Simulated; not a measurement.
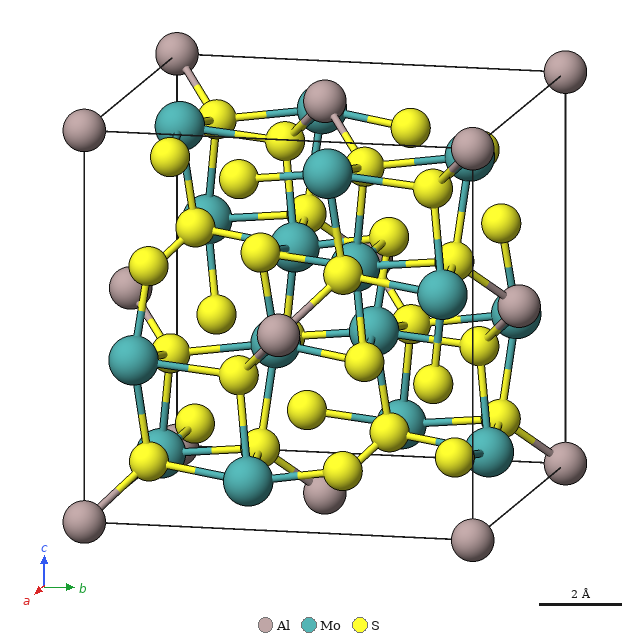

Ball-and-stick representation of a periodic structure, projected slightly off an axis. One conventional unit cell is framed, with atoms on its boundary repeated.

Connected in the drawing: Al–S up to 2.88 Å, Mo–S up to 3.13 Å (cut-off distances).

The composition is AlMo4S8.

**What is the coordination of Mo?**

Each Mo has six S in a distorted octahedral arrangement at about 2.4 to 2.6 Å. Some metal-metal contacts may not be counted.

**What is the topology of the bonding, in broad terms?**

The bonds build a three-dimensional framework.

Provenance: a structure listed in the Materials Project. Earlier steps of the study may have refined or changed the cell and positions. It was the input of a calculation with the program.

The run behind this (13 atoms in its input) took 56 s (wall time) on one thread of Intel Xeon Platinum 8259CL (Skylake/Cascade Lake). The host was shared, and the program was a development build.
